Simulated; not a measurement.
Structure data:

```xyz
5
Lattice="4.3048 0.0000 0.0000 0.0000 4.3048 0.0000 0.0000 0.0000 4.3048" Properties=species:S:1:pos:R:3 pbc="T T T"
K     2.1524    2.1524    2.1524
Mg    0.0000    0.0000    0.0000
F     2.1524    0.0000    0.0000
F     0.0000    2.1524    0.0000
F     0.0000    0.0000    2.1524
```

Question: Interpret the file: composition, symmetry and coordination.

Answer: This is KMgF3. It belongs to space group Pm-3m (No. 221) and has a primitive cubic lattice. Structure type: cubic perovskite. The cell comprises 1 formula unit: 1 K, 1 Mg, 3 F. The K atoms are each bonded to twelve F in a cuboctahedral arrangement at 3.04 Å. The coordination shell of Mg holds six F in an octahedral arrangement at 2.15 Å. F is surrounded by four K and two Mg in a distorted octahedral arrangement (3.04 Å to K, 2.15 Å to Mg). The bonds build a three-dimensional framework.

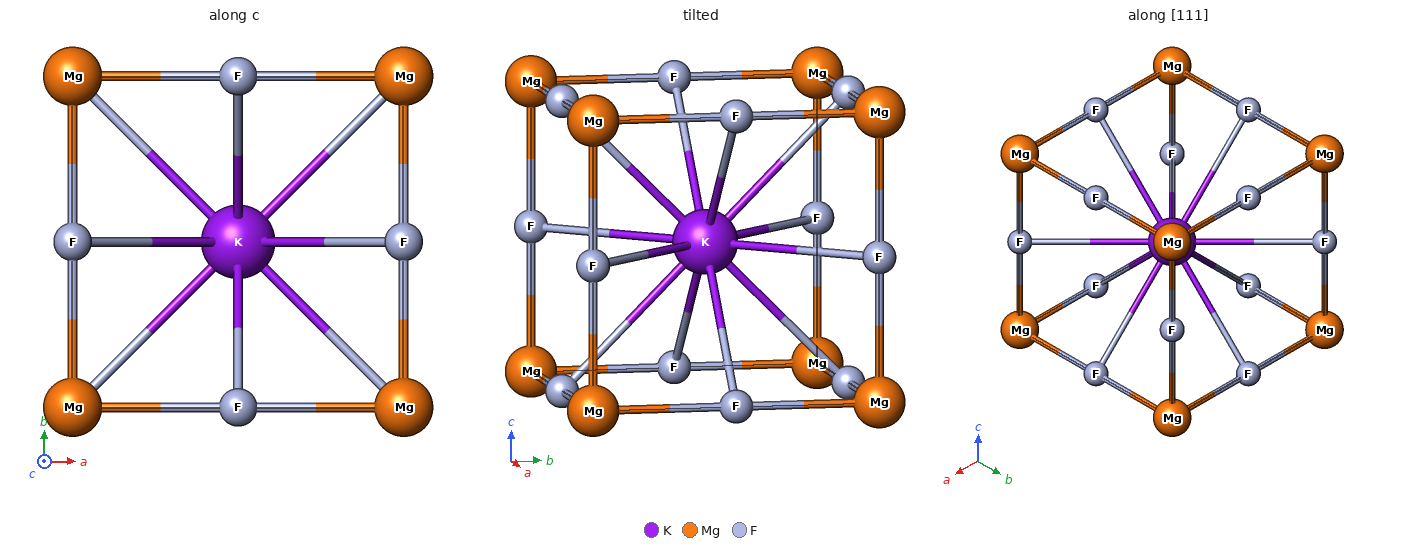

View along the c axis, slightly off an axis and along [111], drawn as a ball-and-stick model. One conventional unit cell is framed, with atoms on its boundary repeated.

Source of the structure: a structure as deposited in the Crystallography Open Database. The cell was then strained or its atoms displaced on purpose. It was run through an electronic-structure code as a DFT input.

At this level of theory the cell isn't at rest (stretched, at -10 GPa), so its distances can differ from those at equilibrium, the more so the softer the solid.

Time and hardware: the PBEsol single point behind this (5 atoms in its input) took 2.2 s of wall time on one thread (processor not recorded). The program was a development build.
